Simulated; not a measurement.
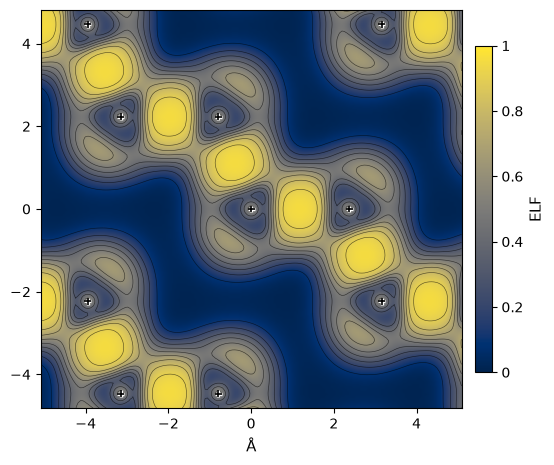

The electron localisation function on a plane through atoms (crosses mark nuclei in the plane).

All numbers below come from DFT PBE, scalar-relativistic, plane waves, PAW.

Candidates:
A. Si$_{31}$Te (cell with a defect), a = 9.47 Å, b = 9.47 Å, c = 9.47 Å, α = 109.47°, β = 109.47°, γ = 109.47°. 
B. Si, a = 9.47 Å, b = 9.47 Å, c = 9.47 Å, α = 109.47°, β = 109.47°, γ = 109.47°. Space group Fd-3m; a structure from a database of computed crystals, not necessarily the ambient phase.
C. MgGa$_{7}$P$_{8}$ (cell charge −1, with a compensating background) (cell with a defect), a = 7.79 Å, b = 7.79 Å, c = 7.79 Å, α = 60.00°, β = 60.00°, γ = 60.00°. 

Q: Which candidate gave the map?

A: Candidate B: Si on the (100) plane of the calculation cell, which holds Si. Si–Si (2.37 Å): the ELF peaks at about 0.95 between the atoms; a covalent bond.

Time and hardware: 3 timed runs behind this (inputs of 16 to 32 atoms) took 22 s to 5.6 min of wall time each, on 4 threads of Intel Xeon at 2.1 GHz (Emerald Rapids) or Intel Xeon at 2.7 GHz. The hosts were shared with other jobs. The program was a development build.
